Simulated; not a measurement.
**A series of single points on AgCl**

System: AgCl (2 atoms in the cell).
Method: DFT LDA, scalar-relativistic, plane waves, PAW, no spin polarisation.

The 8 runs differ only in the geometry, by a shift of atoms along one path in a fixed cell. The shift s is measured from run 5: Ag1 moves along the Cartesian direction (0.00, 0.00, −1.00). The structure derives from an entry of the Crystallography Open Database.

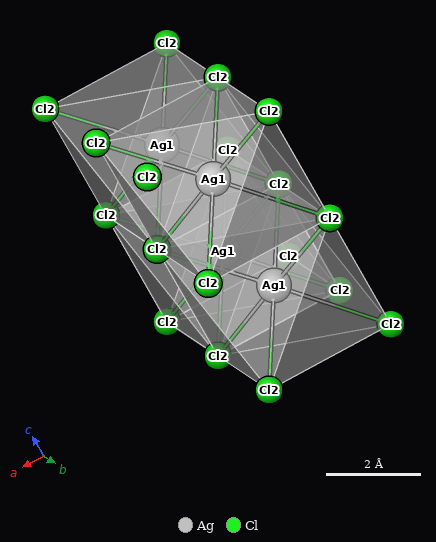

Figure 1. The structure of run 5 (polyhedral view of the cell of the calculation, repeated 1 × 2 × 2, seen at an oblique angle; polyhedra are completed across the faces of the cell; atoms are numbered from 1 in the order of the input).

**Input of run 5**
```yaml
crystal:
  lattice:
    - [0.0, 2.77315, 2.77315]
    - [2.77315, 0.0, 2.77315]
    - [2.77315, 2.77315, 0.0]
  atoms:
    - { symbol: Ag, position: [0.4932387357, 0.4932387357, 0.5067612643] }
    - { symbol: Cl, position: [0.0, 0.0, 0.0] }
basis:
  ecutwfc: 420
kpoints:
  mp_grid: { grid: [8, 8, 8] }
hamiltonian:
  xc: lda
scf:
  occupations: { method: gaussian, width: 0.05 }
output:
  forces: true
  stress: true
  eigenvalues: true
```

Command:
```bash
dft run input.yaml --threads 1 --pin off --max-ram 1228MiB --backend cpu --events-out ev --progress --plain --runs-dir out
```

Run 6 differs from it as follows:
```diff
-    - { symbol: Ag, position: [0.4932387357, 0.4932387357, 0.5067612643] }
+    - { symbol: Ag, position: [0.4887312262, 0.4887312262, 0.5112687738] }
```

**Results, with one run withheld**

```tsv
run	shift s of Ag1 (Å)	free energy per atom, from the lowest run given (meV)	pressure (GPa)	gap on the mesh (eV)	force along the path (eV/Å)
1	−0.1375	1.47	−5.41	0.63	0.064
2	−0.0875	0.33	−5.53	0.62	0.029
3	−0.0250	0.00	−5.57	0.61	−0.007
4	−0.0125	0.07	−5.56	0.62	−0.014
5	0.0000	0.18	−5.55	0.62	−0.021
6	0.0250	?	?	?	?
7	0.0375	0.79	−5.48	0.62	−0.045
8	0.0500	1.10	−5.45	0.63	−0.054
```

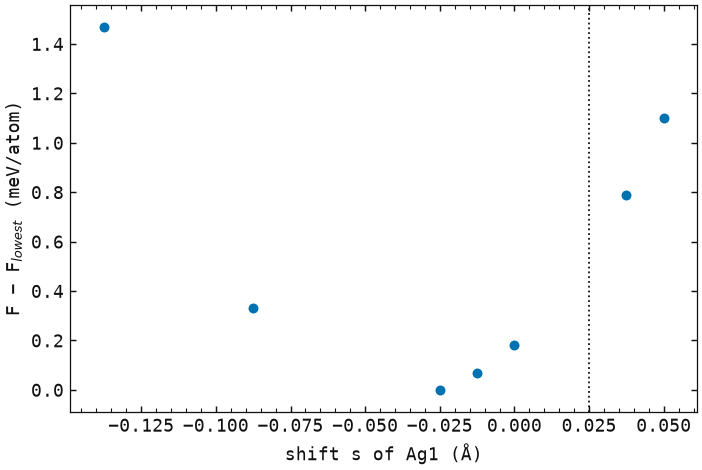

Figure 2. Free energy per atom of the runs given; the dotted line marks run 6.

Estimate the energy of run 6 from the others.

A cubic polynomial in the coordinate, fitted to the 7 runs given, misses them by at most 0.01 meV per atom. With x = s + 0.0250, it reads F = −0.0049384 + 3.8934 x + 146.36 x² − 41.804 x³ (meV per atom). At run 6 it gives 0.55 meV per atom, and the run itself gives 0.54. The slope of the fit gives a force −dF/ds of −0.036 eV/Å along the path (summed over the atoms that move), and the printed forces give −0.037 eV/Å. The fit has its minimum at s = −0.0382 Å.

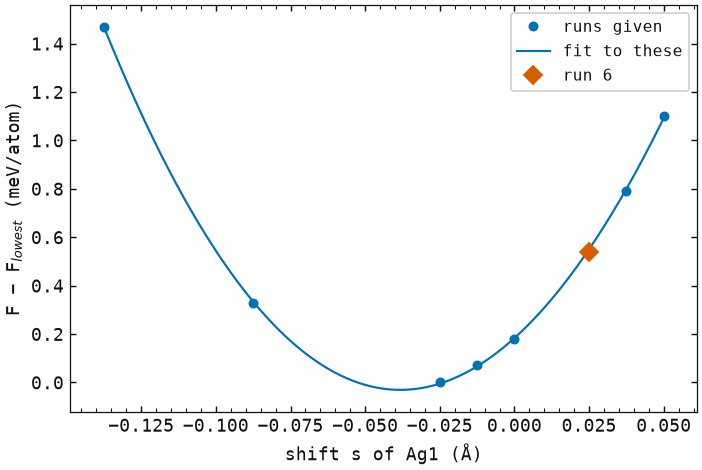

Figure 3. The fit and the withheld run.

**Output, shortened to warnings, some set-up lines, iterations and results (run 6)**
```
Basis set: ecut = 420 eV, 869 PW (Γ)
Symmetry: 8 space group operations
k-points: 59 of 512 (time reversal used)
Initial density: superposition of atomic densities (neutral atoms: chi_scale 0, normalization atom), corrected by the library's trained network
[...]
SCF iter   1: F=—  HF=-8502.860476 eV  |F-HF|=—  |Δ(HF+E_count)|=         —  Δρ=1.15e-2  dr2=5.23e-2  ethr=1.77e-3  ⟨swp⟩=5.8  Hψ=4778  notcnv=0
SCF iter   2: F=—  HF=-8502.845292 eV  |F-HF|=—  |Δ(HF+E_count)|=   1.52e-2  Δρ=4.61e-3  dr2=4.42e-3  ethr=2.01e-4  ⟨swp⟩=2.2  Hψ=2187  notcnv=0
SCF iter   3: F=—  HF=-8502.843906 eV  |F-HF|=—  |Δ(HF+E_count)|=   1.39e-3  Δρ=1.92e-3  dr2=7.98e-4  ethr=1.70e-5  ⟨swp⟩=2.2  Hψ=1730  notcnv=0
SCF iter   4: F=—  HF=-8502.843691 eV  |F-HF|=—  |Δ(HF+E_count)|=   2.15e-4  Δρ=7.38e-4  dr2=1.77e-4  ethr=3.07e-6  ⟨swp⟩=2.0  Hψ=1378  notcnv=0
SCF iter   5: F=—  HF=-8502.843635 eV  |F-HF|=—  |Δ(HF+E_count)|=   5.54e-5  Δρ=8.59e-5  dr2=2.25e-6  ethr=6.80e-7  ⟨swp⟩=2.6  Hψ=1383  notcnv=0
SCF iter   6: F=—  HF=-8502.843634 eV  |F-HF|=—  |Δ(HF+E_count)|=   9.62e-7  Δρ=8.38e-6  dr2=1.66e-8  ethr=3.85e-10  ⟨swp⟩=3.6  Hψ=4611  notcnv=0
SCF iter   7: F=-8502.843634 eV  HF=-8502.843634 eV  |F-HF|=2.71e-10  |Δ(HF+E_count)|=   2.44e-9  Δρ=9.68e-7  dr2=4.00e-10  ethr=6.39e-11  ⟨swp⟩=2.0  Hψ=3125  notcnv=0
SCF 1 converged in 7 iterations: F = -8502.843634 eV  dr2 = 4.00e-10
SCF converged after 7 iterations
Free energy (F): -8502.843634 eV
Harris-Foulkes:  -8502.843634 eV  (|F-HF|=2.71e-10)
Internal energy: -8502.843634 eV  (E = F + TS)
E sigma→0 (E₀):  -8502.843634 eV
Fermi energy:    8.101994 eV
--- Per-component energies (eV) ---
  E_band       = -366.848196
  E_kinetic    = 687.975121
  E_local      = -3214.696631  (includes V_loc(G=0)·N_el)
  E_nonlocal   = 120.765306
  E_hartree    = 1404.041655
  E_xc         = -286.848507
  E_vxc        = -352.472520  (∫ρ·V_xc dr)
  E_paw        = -4398.858640  (= ΣΔE_a)
  E_vpaw       = -416.503303  (= ΣTr[D̂ρ^β])
  E_aug_tail   = 0.000362  (compensation charges beyond the density's cutoff)
  E_ewald      = -2816.137599
  E_core_change = 0.915299  (= ΣΔE_core)
  E_smearing   = -0.000000  (= −TS)
  E_closure    = -0.000000  (closes the sum)
  Σ components = -8502.843634   (vs F -8502.843634, Δ=0.00e0)
--- Forces (eV/Å), atoms counted from 1 ---
  atom   1  Ag    -0.00000000     0.00000000     0.03679257
  atom   2  Cl     0.00000000     0.00000000    -0.03680408
  max |Σ_I F_I| component: 1.15e-5 eV/Å
--- Stress (GPa, compression-positive) ---
       -5.565094       0.000000       0.000000
        0.000000      -5.565094       0.000000
        0.000000       0.000000      -5.405658
  P = ⅓ Tr σ = -5.5119 GPa (-55.119 kbar)
```

Run times: 8 timed runs behind this (LDA single point; inputs of 2 atoms) took 4 to 6.7 s of wall time each (median 4.5 s), on one thread (processor not recorded). The program was a development build.
